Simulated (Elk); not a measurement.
Cell and atoms:

```cif
data_structure
_symmetry_space_group_name_H-M 'P 1'
_symmetry_Int_Tables_number 1
_cell_length_a 4.0862
_cell_length_b 4.0862
_cell_length_c 4.0862
_cell_angle_alpha 90.000
_cell_angle_beta 90.000
_cell_angle_gamma 90.000
_cell_volume 68.23
loop_
_atom_site_label
_atom_site_type_symbol
_atom_site_fract_x
_atom_site_fract_y
_atom_site_fract_z
_atom_site_occupancy
Ag1 Ag 0.00000 0.00000 0.00000 1
Ag2 Ag 0.00000 0.50000 0.50000 1
Ag3 Ag 0.50000 0.00000 0.50000 1
Ag4 Ag 0.50000 0.50000 0.00000 1
```

**Work out the structure from the coordinates.**

The element is silver. Symmetry: Fm-3m (No. 225), face-centred cubic lattice. In terms of structure types, this is face-centred cubic (Cu type). The cell holds four atoms. Ag is coordinated by twelve Ag in a cuboctahedral arrangement at 2.89 Å. The bonds build a three-dimensional framework.

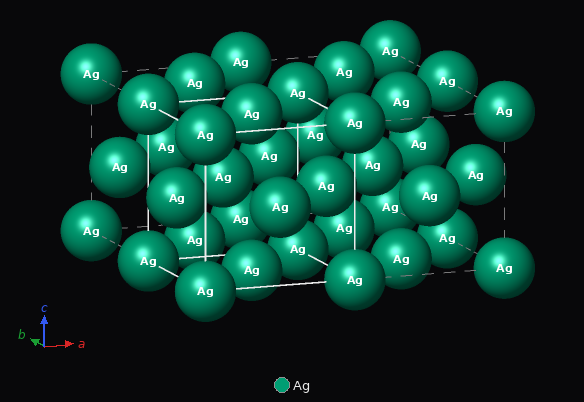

An orthographic spheres-only view of the structure, slightly off an axis. The conventional unit cell (solid box) is repeated to 2×2×1 cells.

The structure comes from a structure as deposited in the Crystallography Open Database. Earlier steps of the study may have refined or changed the cell and positions. It was run through Elk as a DFT input.

Run time: the Elk run behind this took 16 s of wall time on one thread (processor not recorded).
